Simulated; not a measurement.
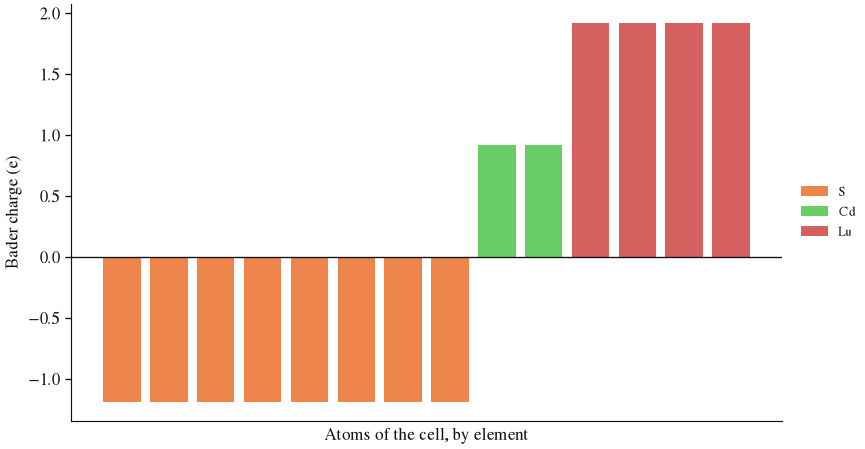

What does the plot show?

Bader charges of the atoms (positive: electrons lost). System: Lu₂CdS₄, space group Fd-3m, 14 atoms in the cell, a database entry, rescaled. Computed with an electronic-structure code: DFT with PBE, PAW plane waves, no spin polarisation, 4×4×4 k mesh, Fermi-Dirac smearing of 0.1 eV.

The Bader charges are Lu +1.92 e, Cd +0.92 e and S −1.19 e. Summed over the cell, Lu gives up most (7.7 e) and S takes most (9.5 e).

The atoms aren't at rest in this cell (largest force 1.4 eV/Å), so the relaxed material can differ. Spin-orbit coupling is left out, which matters for Lu.

The run behind this (14 atoms in its input) took 3.5 min of wall time on one thread (processor not recorded). The program was a development build.
